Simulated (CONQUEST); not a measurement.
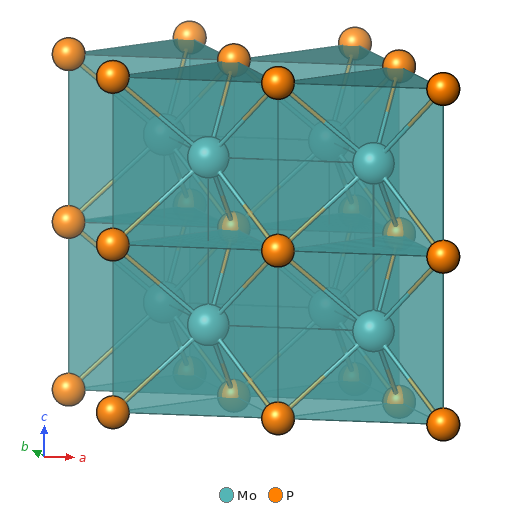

System: MoP, space group P-6m2 (No. 187). The picture shows the conventional cell.

Structure:
```yaml
crystal:
  lattice:
    - [3.19100, 0.00000, 0.00000]
    - [0.00000, 3.22300, 0.00000]
    - [0.00000, 0.00000, 5.58240]
  atoms:
    - { symbol: Mo, position: [0.00000, 0.00000, 0.00000] }
    - { symbol: Mo, position: [0.00000, 0.50000, 0.50000] }
    - { symbol: P, position: [0.50000, 0.00000, 0.33333] }
    - { symbol: P, position: [0.50000, 0.50000, 0.83333] }
```

Calculation (CONQUEST 1.3): DFT in numerical atomic orbitals with pseudopotentials, no spin polarisation; energies at scaled volumes of the given cell, shape and fractions fixed, counted from the fit's minimum, third-order Birch-Murnaghan fit. Level: PBEsol.

k mesh 8×8×5; occupations Fermi–Dirac; smearing width 0.05 eV; potentials PseudoDojo NC PBEsol; program settings basis DZP, grid points 32,32,60.

What does the calculation give for the energy and pressure against volume? The volume takes the values 13.49, 13.78, 14.07, 14.35, 14.64, 14.93, 15.21 Å³/atom.

A third-order Birch–Murnaghan fit gives V0 = 14.33 Å³/atom, B0 = 246 GPa and B′ = 4.7. The energy is 41.93 meV/atom at volume 13.49 Å³/atom and 37.64 meV/atom at 15.21 Å³/atom; the lowest computed point is at volume 14.35 Å³/atom (0.11 meV/atom), and no other minimum shows. The pressure falls from 16.76 GPa at volume 13.49 Å³/atom to −12.80 GPa at 15.21 Å³/atom, and changes sign near 14.33 Å³/atom.

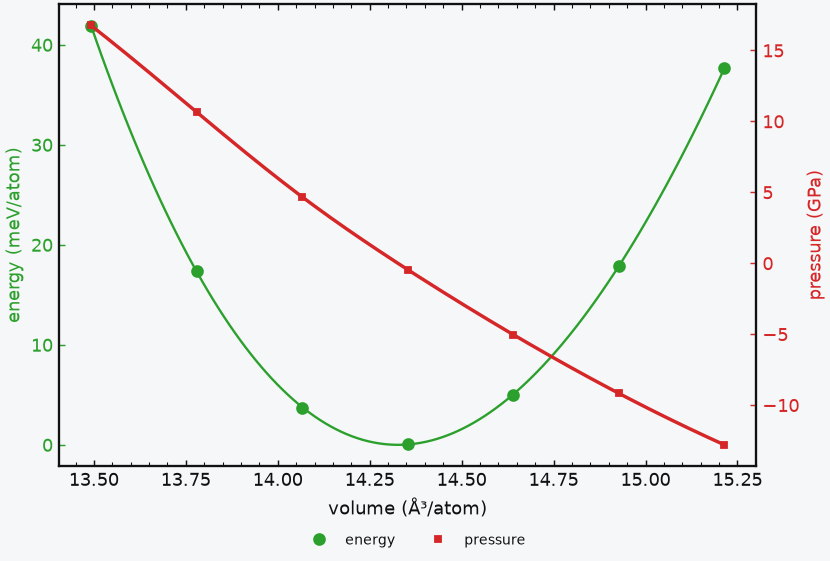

Note: shape and atomic fractions are frozen while scaling, which makes layered, chain and framework solids too stiff.

Timing: a run of the PBEsol equation of state behind this needed 9.4 min (wall time) on one thread of Intel Xeon 6975P-C (Granite Rapids). The host was shared, so the time is rough.
